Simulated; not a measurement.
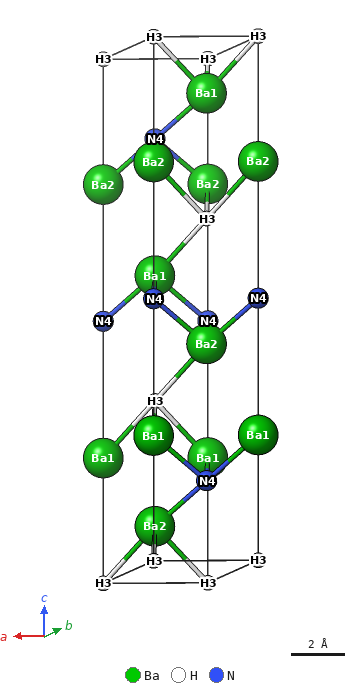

The starting point is a crystal of Ba₂HN (built on the measured structure type) at its r2SCAN-relaxed geometry. A ball-and-stick model of the conventional cell (3 times the calculation's cell), seen from a free direction. Lengths and directions refer to the drawn axes.

The calculation used an electronic-structure code, DFT, r2SCAN, plane waves, PAW. Settings: plane-wave cutoff 500 eV; k-point mesh 8 × 8 × 8; occupations fixed; no spin polarisation.

Now this is done to it. The cell is strained by 0.0 % along c and +2.7 % across it (volume +5.5 %). The atoms were relaxed with r2SCAN under that strain, and this is a single point on that geometry.

Input
```yaml
crystal:
  lattice:
    - [2.0584879391, 1.1884685658, 6.9064918993]
    - [-2.0584879391, 1.1884685658, 6.9064918993]
    - [0.0, -2.3769371316, 6.9064918993]
  atoms:
    - { symbol: Ba, position: [0.2381644063, 0.2381644063, 0.2381644063] }
    - { symbol: Ba, position: [0.7618355937, 0.7618355937, 0.7618355937] }
    - { symbol: H, position: [0.0, 0.0, 0.0] }
    - { symbol: "N", position: [0.5, 0.5, 0.5] }
kpoints:
  mp_grid: { grid: [8, 8, 8] }
  band_path:
    path:
      - [0.0, 0.0, 0.0]
      - [0.5, 0.5, 0.5]
      - [0.8146276081, 0.1853723919, 0.5]
      - [0.5, -0.1853723919, 0.1853723919]
      - [0.5, 0.0, 0.0]
      - [0.3426861959, -0.3426861959, 0.0]
      - [0.6573138041, 0.0, 0.3426861959]
      - [0.5, 0.0, 0.5]
      - [0.0, 0.0, 0.5]
      - [0.0, 0.5, 0.5]
    npoints: 1
hamiltonian:
  xc: r2scan
scf:
  occupations: { method: fixed }
  n_extra_bands: 5
output:
  forces: true
  stress: true
  eigenvalues: true
```

Launched with:
```bash
dft run input.yaml --threads 4 --pin off --max-ram 4608MiB --backend cpu --events-out ev --progress --plain --runs-dir out
```

### Predict the response.

It costs 10.3 meV per atom. The pressure goes from 0.0 to −1.9 GPa. The principal stresses (compression positive) are −0.9 GPa along c and −2.4 GPa across it. The forces stay under 0.01 eV/Å. Near-neighbour distances before and after: Ba–H 3.028 → 3.088 Å, Ba–N 2.758 → 2.801 Å. The space group stays R-3m (No. 166).

The changed structure in the same view:

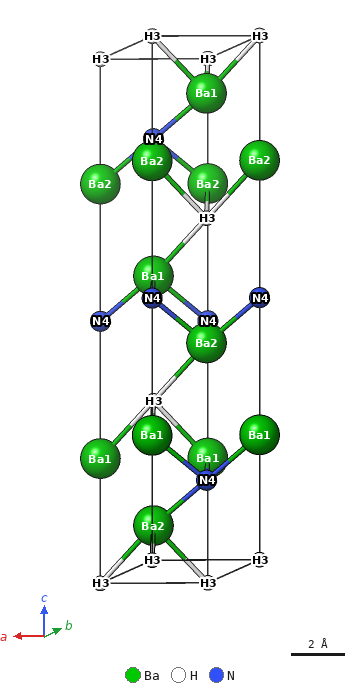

Of two timed runs behind this (r2SCAN single point; inputs of 4 atoms), the shorter took 4.8 s of wall time and the longer 5.9 s, on 4 threads of Arm Neoverse V2. The hosts were shared with other jobs. The program was a development build.
